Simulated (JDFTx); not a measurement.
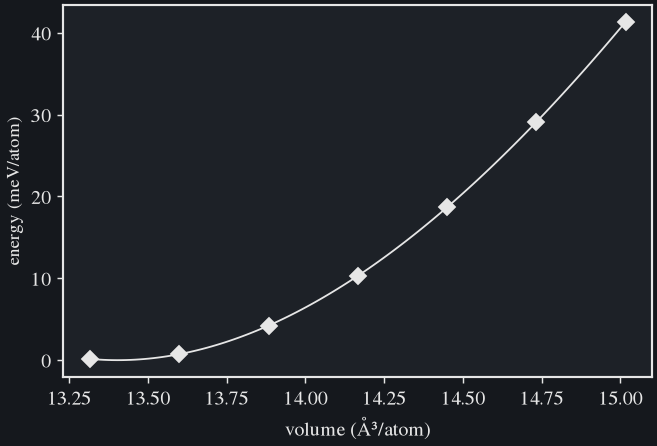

The picture above shows the energy against volume.

How it was computed, with JDFTx 1.7.0 (patched build): plane-wave DFT, no spin polarisation; energies at scaled volumes of the given cell, shape and fractions fixed, counted from the fit's minimum, third-order Birch-Murnaghan fit. Level: PBEsol.

Q: For which of these solids was it computed?
A. CaF₂, P4/mmm (No. 123)
B. HgTe, F-43m (No. 216)
C. PtS₂, P-3m1 (No. 164)

A: A, CaF₂: energy from 0.15 meV/atom to 41.32 meV/atom, V0 13.4 Å³/atom, B0 84.4 GPa. The others give: PtS₂, energy from 0.02 meV/atom to 95.38 meV/atom, V0 19.02 Å³/atom, B0 139 GPa; HgTe, energy from 0.00 meV/atom to 51.90 meV/atom, V0 34.55 Å³/atom, B0 42.1 GPa.

For CaF₂, limits of the calculation: the atomic fractions, and in a volume scan the shape, are frozen while scaling, which makes layered, chain and framework solids too stiff.

For HgTe, limits of the calculation: spin-orbit coupling left out, heavy elements.

For PtS₂, limits of the calculation: spin-orbit coupling left out, heavy elements; the atomic fractions, and in a volume scan the shape, are frozen while scaling, which makes layered, chain and framework solids too stiff.
